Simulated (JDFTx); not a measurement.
**A series of single points on TiC**

System: TiC (Fm-3m, 2 atoms in the cell).
Method: Kohn-Sham DFT of a periodic cell, PBEsol, PseudoDojo-SR-PBEsol-0.4.1-standard, no spin polarisation (JDFTx 1.7.0 (patched build)).

The 7 runs differ only in the geometry, by an even scaling of the cell at fixed fractional positions. The structure derives from a Materials Project entry.

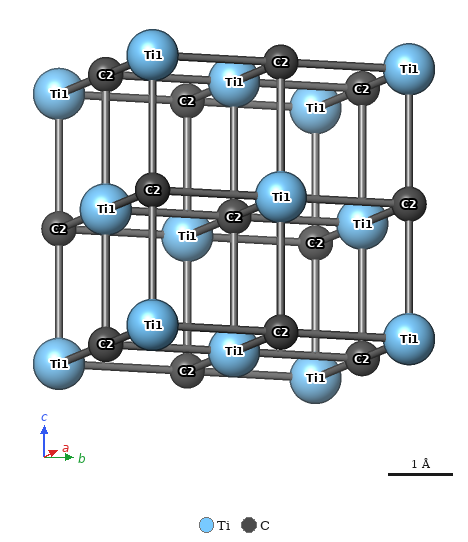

Figure 1. The structure of run 4 (ball-and-stick view of the cell 4 times as large as that of the calculation, set on its symmetry axes, seen at an oblique angle; atoms are numbered from 1 in the order of the input). An atom can appear more than once, as a periodic image.

**Input of run 4**
```
lattice \
    0.0000000000     4.0926154775     4.0926154775 \
    4.0926154775     0.0000000000     4.0926154775 \
    4.0926154775     4.0926154775     0.0000000000
coords-type Lattice
ion Ti     0.0000000000     0.0000000000     0.0000000000 1
ion C      0.5000000000     0.5000000000     0.5000000000 1

ion-species pseudo/Ti.upf
ion-species pseudo/C.upf
elec-cutoff 42 336
elec-ex-corr gga-PBEsol
kpoint-folding 11 11 11
elec-smearing Fermi 0.0018374661
elec-n-bands 14
electronic-SCF nIterations 100 energyDiffThreshold 1e-09
electronic-minimize nIterations 30 energyDiffThreshold 1e-7
forces-output-coords Cartesian

dump-name run.$VAR
dump End Ecomponents EigStats BandEigs Kpoints Forces Stress
```

Command:
```bash
jdftx -c 1 -i TiC.in -o TiC.out
```

Lattice vectors (Å) and fractional positions of run 4:
```
   0.000000    2.165719    2.165719
   2.165719    0.000000    2.165719
   2.165719    2.165719    0.000000
Ti  0.000000  0.000000  0.000000
C   0.500000  0.500000  0.500000
```

Run 6 differs from it as follows:
```diff
-    0.0000000000     4.0926154775     4.0926154775 \
-    4.0926154775     0.0000000000     4.0926154775 \
-    4.0926154775     4.0926154775     0.0000000000
+    0.0000000000     4.1464718572     4.1464718572 \
+    4.1464718572     0.0000000000     4.1464718572 \
+    4.1464718572     4.1464718572     0.0000000000
```

**Results, with one run withheld**

```csv
run,volume per atom (Å³),"free energy per atom, from the lowest run given (meV)",pressure (GPa)
1,9.548,11.01,10.43
2,9.752,1.74,4.19
3,9.955,0.00,−1.47
4,10.158,5.05,−6.56
5,10.361,16.23,−11.14
6,10.564,?,?
7,10.767,54.65,−19.01
```

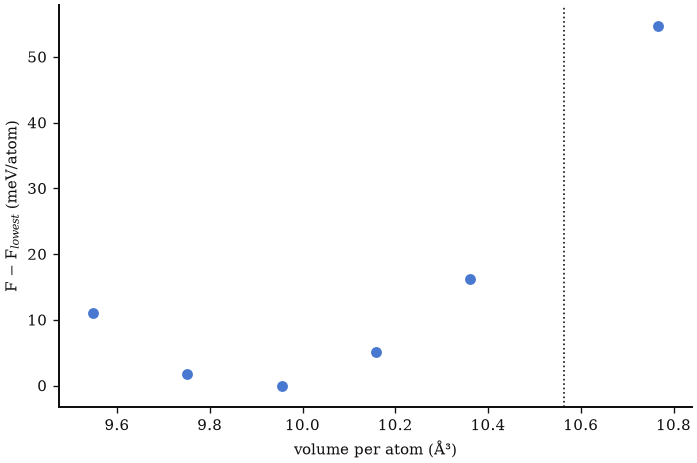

Figure 2. Free energy per atom of the runs given; the dotted line marks run 6.

Estimate the energy of run 6 from the others.

A cubic polynomial in V^(−2/3) (the Birch–Murnaghan form), fitted to the 6 runs given, misses them by at most 0.01 meV per atom. With x = V^(−2/3) − 0.21434 Å⁻², it reads F = 2.2803 − 1990.9 x + 3.9583e+05 x² − 66441 x³ (meV per atom). At run 6 it gives 32.93 meV per atom, and the run itself gives 32.95. The slope of the fit gives a pressure −dF/dV of −15.23 GPa there, and the run prints −15.27 GPa. The fit has its minimum at 9.902 Å³ per atom, where V d²F/dV² gives 267 GPa: the bulk modulus at this level, since symmetry fixes the shape and the positions.

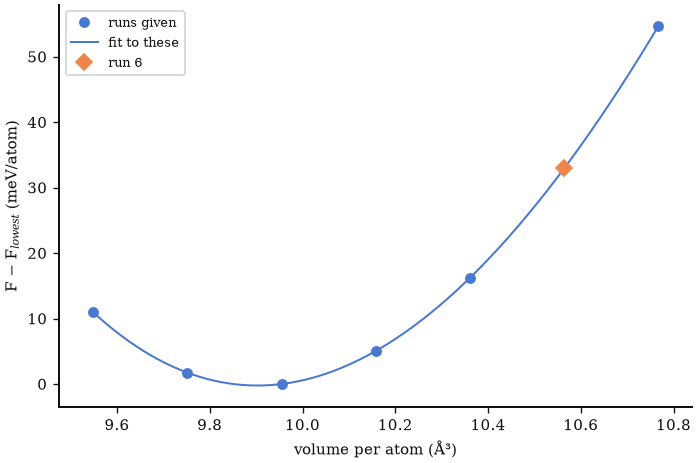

Figure 3. The fit and the withheld run.

**Some lines of the output (run 6)**
```
[...]
unit cell volume = 142.582
     Etot =      -64.0702150138285731
        F =      -64.0703025773920842
	HOMO-LUMO gap: +0.008698
	Optical gap  : +0.010486 at state 1 ( [ +0.000000 +0.000000 +0.090909 ] spin 0 )
```

Time and hardware: 7 timed runs behind this (PBEsol equation of state; inputs of 2 atoms) took 32 to 53 s of wall time each (median 37 s), on one thread of Intel Xeon 6975P-C (Granite Rapids). The hosts were shared, so the times are rough.
